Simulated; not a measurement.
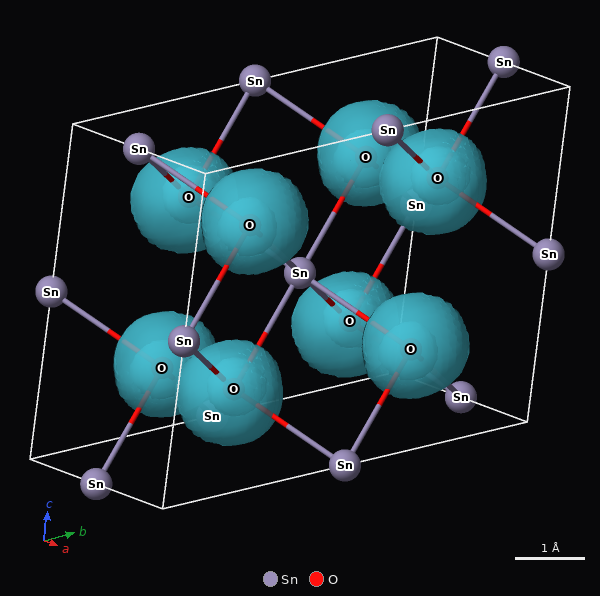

Figure. SnO2. Isosurface of the electron localisation function at 0.75 (cyan), seen slightly off an axis. Core shells and regions of very low density are left out. Sticks mark near contacts.

Space group R-3m; a structure from a database of computed crystals, not necessarily the ambient phase.

These are results of an electronic-structure code, DFT LDA, scalar-relativistic, plane waves, PAW, not measurements.

Core electrons are frozen (PAW), and the valence fields are smoothed inside the atomic spheres.

```
Sn O
1.0
    -3.20783   -1.85204    4.08138
     3.20783   -1.85204    4.08138
     0.00000    3.70408    4.08138
Sn O
4 8
Direct
  0.50000 0.50000 0.50000
  0.00000 0.00000 0.50000
  0.00000 0.50000 0.00000
  0.50000 0.00000 0.00000
  0.24519 0.24519 0.24519
  0.74519 0.74519 0.24519
  0.74519 0.24519 0.74519
  0.24519 0.74519 0.74519
  0.75481 0.75481 0.75481
  0.25481 0.25481 0.75481
  0.25481 0.75481 0.25481
  0.75481 0.25481 0.25481
```

**Identify the bonds, lone pairs and shells in this picture.**

At this value the surface marks out eight regions wrapped around O (the valence shell of each), counted in one cell of 12 atoms. Any copies at cell faces, edges or corners count once. Along the contacts the grid gives the following. Sn–O (2.09 Å): the ELF peaks at about 0.80 in the valence shell of O, 0.6 Å from its nucleus, and is about 0.25 at the midpoint: no localised pair shows between them.

**Metal or insulator at this level of theory?**

It is gapped, with a Kohn–Sham gap of 1.6 eV on the k-point mesh (the band edges may lie off the mesh, which would make the gap smaller).

Cost: the LDA single point behind this (12 atoms in its input) took 24 s (wall time) on one thread of Arm Neoverse V2, with a peak memory of 0.49 GiB. Command: `dft run input.yaml --threads 1 --pin off --max-ram 2560MiB --backend cpu --events-out ev --progress --plain --runs-dir out`. The host was shared with other jobs. The program was a development build.
